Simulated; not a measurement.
B2O3: several calculations on one system

Part 1: Relaxation

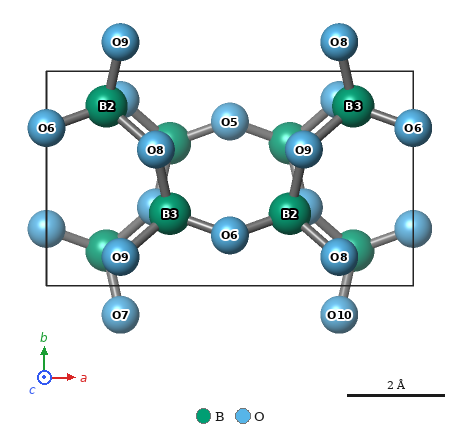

Solid B2O3 (set up in Cmc2_1), before the relaxation. The picture is a ball-and-stick view of the conventional cell (2 times the calculation's cell), seen along the c axis. Lengths and directions refer to the drawn axes.

Case: volume × 0.91, shape and atoms relaxed.

Level of theory: DFT r2SCAN, scalar-relativistic, plane waves, PAW.

Input
```yaml
crystal:
  lattice:
    - [3.7920453726, -2.2208409312, 0.0]
    - [3.7920453726, 2.2208409312, 0.0]
    - [0.0, 0.0, 4.0240634728]
  atoms:
    - { symbol: B, position: [1.0005823941, 0.6724671094, 0.5678297102] }
    - { symbol: B, position: [-0.0005823941, 0.3275328906, 0.0678297102] }
    - { symbol: B, position: [0.6724671094, 1.0005823941, 0.0678297102] }
    - { symbol: B, position: [0.3275328906, -0.0005823941, 0.5678297102] }
    - { symbol: O, position: [0.265160859, 0.734839141, 0.4900803856] }
    - { symbol: O, position: [0.734839141, 0.265160859, -0.0099196144] }
    - { symbol: O, position: [0.0670528258, 0.3364383483, 0.423430097] }
    - { symbol: O, position: [0.9329471742, 0.6635616517, 0.923430097] }
    - { symbol: O, position: [0.3364383483, 0.0670528258, 0.923430097] }
    - { symbol: O, position: [0.6635616517, 0.9329471742, 0.423430097] }
basis:
  ecutwfc: 500
kpoints:
  mp_grid: { grid: [6, 6, 6] }
hamiltonian:
  xc: r2scan
scf:
  occupations: { method: gaussian, width: 0.02 }
output:
  forces: true
  stress: true
  eigenvalues: true
relax:
  adjacent_minimum: "off"
  f_tol: 0.01
  max_steps: 30
  cell: { stress_tol: 0.1, fix: [volume] }
```

Launched with:
```bash
dft run input.yaml --threads 2 --pin off --max-ram 5120MiB --backend cpu --events-out ev --progress --plain --runs-dir out
```

### Where does the relaxation end?

Over 4 accepted moves (5 points after the start) the energy falls by 34.4 meV per cell of the calculation. Largest force component: 0.42 eV/Å at the start, 0.0086 eV/Å at the end. The pressure goes from 22.92 to 17.83 GPa. At 1 point the geometry stayed and the basis and grid were re-selected for the new cell (energy shift of less than 0.05 meV per cell of the calculation at most each time). The largest moves relative to the cell, 0.047 Å, are those of O5 and O6. O5 goes along [0 2 1]. By element the largest moves are O 0.047 Å, B 0.012 Å. The drawn cell changes at constant volume: a 7.584 → 7.587 Å (0.0 %), b 4.442 → 4.426 Å (−0.4 %), c 4.024 → 4.037 Å (+0.3 %). Among the contacts that change: B1–O5 1.355 → 1.366 Å, B1–O8 1.466 → 1.475 Å, B1–O10 1.477 → 1.485 Å. Among the angles between lasting bonds that change: B1–O5–B4 132.4° → 129.3°. The space group stays Cmc2_1 (No. 36). Cost: 2.2 min on 2 threads of Intel(R) Xeon(R) Processor @ 2.50GHz (Skylake/Cascade Lake), on a shared host, peak memory 0.55 GiB.

Part 2: Relaxation

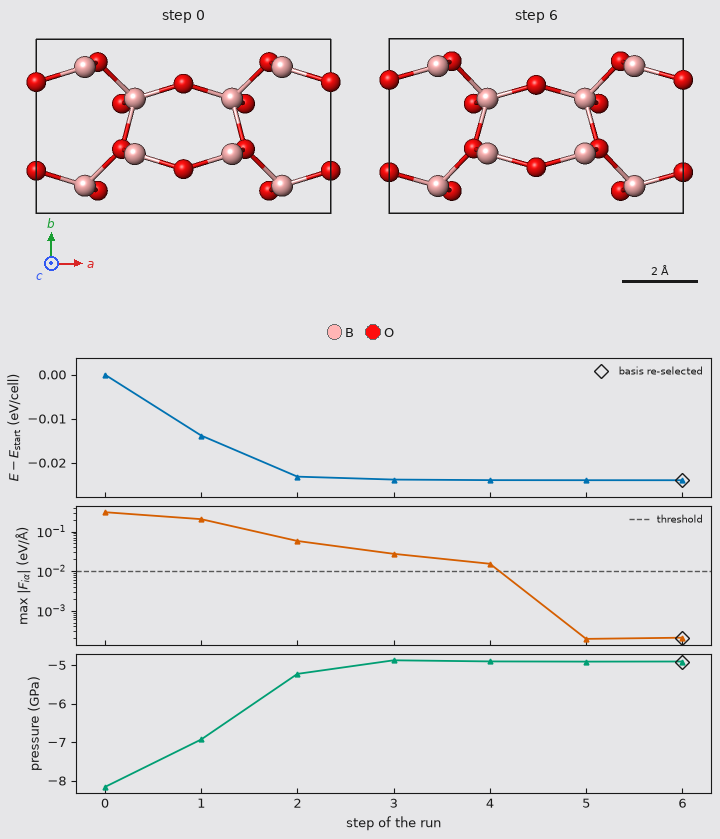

First and last geometry of a relaxation of solid B2O3 (set up in Cmc2_1), with the history of the run. A ball-and-stick model of the conventional cell (2 times the calculation's cell), seen along the c axis. Lengths and directions refer to the drawn axes.

Case: volume × 1.03, shape and atoms relaxed.

The calculation used an electronic-structure code, DFT r2SCAN, scalar-relativistic, plane waves, PAW. Settings: plane-wave cutoff 500 eV; k-point mesh 6 × 6 × 6; occupations gaussian; smearing width 0.02 eV; no spin polarisation; cell relaxed at fixed volume; force threshold 0.01 eV/Å; at most 30 steps.

Question: Read the history and describe the run.

Answer: It converged. The largest moves relative to the cell, 0.051 Å, are those of O atoms. By element the largest moves are O 0.051 Å, B 0.013 Å. The drawn cell changes at constant volume: a 7.886 → 7.872 Å (−0.2 %), b 4.662 → 4.679 Å (+0.4 %), c 4.173 → 4.166 Å (−0.2 %). Near-neighbour distances that change, for instance: B–O 1.391 → 1.381 Å, B–O 1.510 → 1.502 Å, B–O 1.527 → 1.522 Å. Bond angles that change, for instance: B–O–B 138.6° → 141.9°. The space group stays Cmc2_1 (No. 36). After 5 accepted moves (6 points after the start) the energy has fallen by 24.0 meV per cell of the calculation. The largest force component goes from 0.31 to 0.00021 eV/Å. The pressure goes from −8.16 to −4.91 GPa. At 1 point the geometry stayed and the basis and grid were re-selected for the new cell (energy shift of less than 0.05 meV per cell of the calculation at most each time). The run took 2.7 min on 2 threads of Intel(R) Xeon(R) Processor @ 2.50GHz (Skylake/Cascade Lake) (shared host), peak memory 0.57 GiB.

Part 3: A change

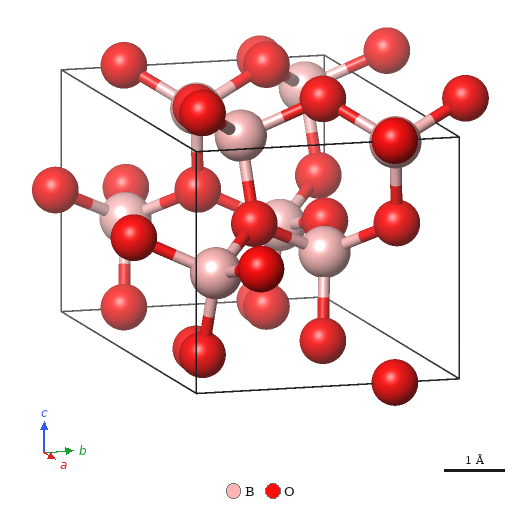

The starting point is a crystal of B₂O₃ (set up in Cmc2_1). Style: ball-and-stick. Shown: the conventional cell (2 times the calculation's cell), slightly off an axis. Lengths and directions refer to the drawn axes.

These are results of DFT r2SCAN, scalar-relativistic, plane waves, PAW, not measurements. Set-up: plane-wave cutoff 500 eV; k-point mesh 6 × 6 × 6; occupations gaussian; smearing width 0.02 eV; no spin polarisation.

The variant: The volume is changed by −3.0 %. The cell's shape and the atoms are relaxed at that volume.

The input:
```yaml
crystal:
  lattice:
    - [3.864822095, -2.2849841831, 0.0]
    - [3.864822095, 2.2849841831, 0.0]
    - [0.0, 0.0, 4.090472121]
  atoms:
    - { symbol: B, position: [0.994140884, 0.6757965816, 0.5678152651] }
    - { symbol: B, position: [0.005859116, 0.3242034184, 0.0678152651] }
    - { symbol: B, position: [0.6757965816, 0.994140884, 0.0678152651] }
    - { symbol: B, position: [0.3242034184, 0.005859116, 0.5678152651] }
    - { symbol: O, position: [0.2454511652, 0.7545488348, 0.500214924] }
    - { symbol: O, position: [0.7545488348, 0.2454511652, 0.000214924] }
    - { symbol: O, position: [0.0786470364, 0.3394901132, 0.4183772729] }
    - { symbol: O, position: [0.9213529636, 0.6605098868, 0.9183772729] }
    - { symbol: O, position: [0.3394901132, 0.0786470364, 0.9183772729] }
    - { symbol: O, position: [0.6605098868, 0.9213529636, 0.4183772729] }
basis:
  ecutwfc: 500
kpoints:
  mp_grid: { grid: [6, 6, 6] }
hamiltonian:
  xc: r2scan
scf:
  occupations: { method: gaussian, width: 0.02 }
output:
  forces: true
  stress: true
  eigenvalues: true
relax:
  adjacent_minimum: "off"
  f_tol: 0.01
  max_steps: 30
  cell: { stress_tol: 0.1, fix: [volume] }
```

Launched with:
```bash
dft run input.yaml --threads 2 --pin off --max-ram 5120MiB --backend cpu --events-out ev --progress --plain --runs-dir out
```

**What does the calculation give for the changed structure?**

The volume changes by −3.0 %, with a 7.809 → 7.740 Å (−0.9 %), b 4.617 → 4.554 Å (−1.4 %), c 4.132 → 4.099 Å (−0.8 %). The largest moves relative to the cell, 0.049 Å, are those of O5 and O6. O6 goes along [0 −2 1]. Largest moves by element: O 0.049 Å, B 0.012 Å. Some distances before and after: B–O 1.513 → 1.502 Å, B–O 1.495 → 1.488 Å. The space group stays Cmc2_1 (No. 36). It costs 3.7 meV per atom. The pressure goes from 0.0 to 5.4 GPa.

Drawn alike, the variant:

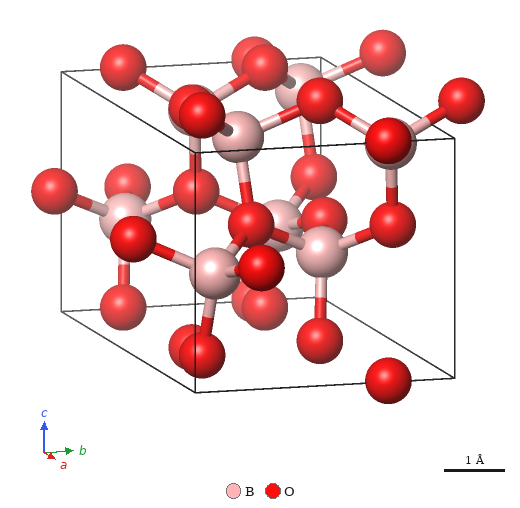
